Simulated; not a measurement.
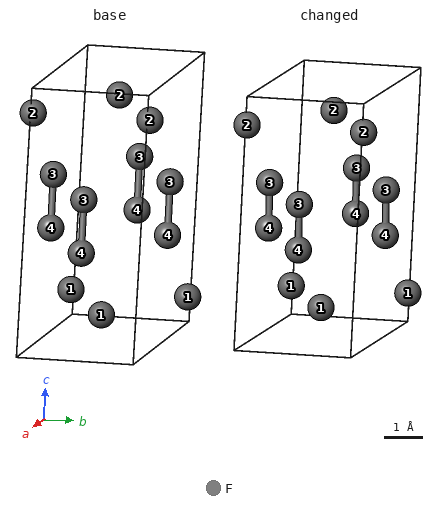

Left: a symmetric starting cell of F. Right: the same structure after one change, at the same scale. Style: ball-and-stick. Shown: the conventional cell (2 times the calculation's cell), slightly off an axis. Lengths and directions refer to the drawn axes.

The calculation used DFT PBE, scalar-relativistic, plane waves, PAW. Set-up: plane-wave cutoff 420 eV; k-point mesh 10 × 10 × 4; occupations gaussian; smearing width 0.02 eV; no spin polarisation.

> Which change leads from the left to the right?

The cell is strained by +4.3 % along [3 0 1], −0.1 % along b, −6.2 % along [1 0 −3] (volume −2.3 %) and atoms are displaced by up to 0.19 Å (root mean square over those that move 0.14 Å) relative to the cell: F2 0.19 Å along [3 0 −2]. No relaxation follows. The starting cell wasn't computed here and needn't be at equilibrium, so the pressure needn't be due to the change alone.

> What does the change do?

The pressure is 7.8 GPa (not all of it need come from the change, since the unchanged cell can be under pressure at this level too). The principal stresses (compression positive) are 21.6 GPa along c, 1.0 GPa along b, 0.7 GPa along a. The largest forces, 10 eV/Å, act on F3 and F4; on F3 it points roughly along +c. The forces point partly back along the displacements (cosine −0.43). Among the bonded contacts that change: F–F 1.443 → 1.242 to 1.572 Å. The space group stays C2/m (No. 12).

Cost: the PBE single point behind this (4 atoms in its input) took 7.6 s of wall time on one thread (processor not recorded). The program was a development build.
